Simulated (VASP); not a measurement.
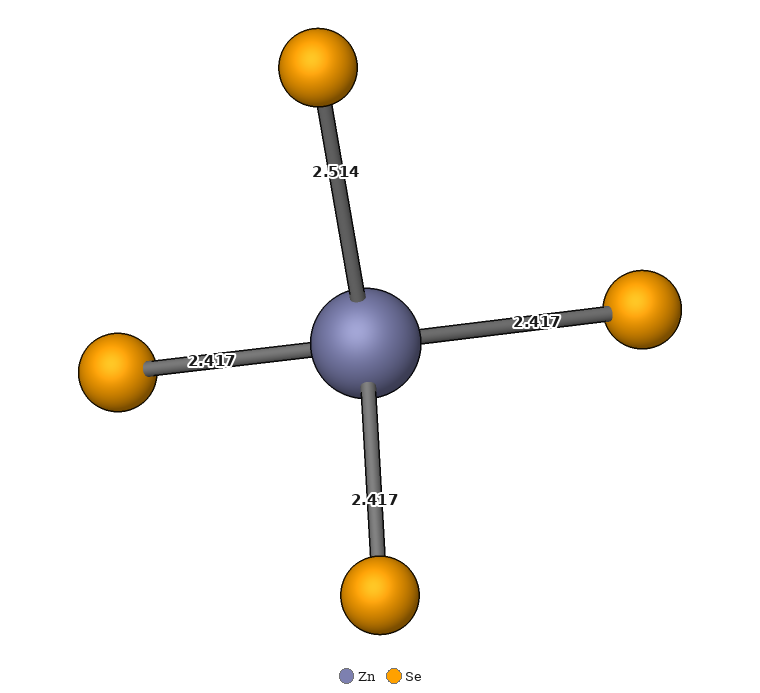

The surroundings of site Zn1 (at 0.667, 0.333, 0.500) in ZnSe in space group P6_3mc, with bond lengths in Å.

The cell is taken from an entry of the Crystallography Open Database, as set up for an electronic-structure calculation.

```
Se Zn
1.0
     3.98000    0.00000    0.00000
    -1.99000    3.44678    0.00000
     0.00000    0.00000    6.53000
Se Zn
2 2
Direct
  0.66667 0.33333 0.88500
  0.33333 0.66667 0.38500
  0.66667 0.33333 0.50000
  0.33333 0.66667 0.00000
```

Bond valence s = exp((R0 − d)/b), R0 fitted to published crystal structures with b = 0.37 Å; R0 in Å: Zn2+–Se 2.221.

Question: Calculate the bond-valence sum of Zn1 from the bonds drawn.

Answer: 3 × 0.589 + 1 × 0.453 = 2.22 v.u., against a formal valence of 2: overbonded (bonds short for this ion) by 0.22.

Question: And over the whole structure?

Answer:
| site | x, y, z | formal valence | bond-valence sum | difference |
| --- | --- | --- | --- | --- |
| Se1 | 0.667, 0.333, 0.885 | −2 | 2.24 | 0.24 |
| Zn1 | 0.667, 0.333, 0.500 | +2 | 2.24 | 0.24 |

These sums include all anions within 5 Å. The global instability index (root mean square of the differences over all atoms) is 0.24 v.u.: above 0.2, which by the usual rule of thumb marks a strained structure. The cell was not relaxed for this table, and a volume that is off by a few per cent shifts all sums together.

The PBE single point behind this (4 atoms in its input) needed 62 s of wall time on one MPI rank of Intel Xeon Platinum 8488C (Sapphire Rapids). Launch command: `mpirun -np 1 vasp_std > vasp.out`. The host was shared with other jobs.
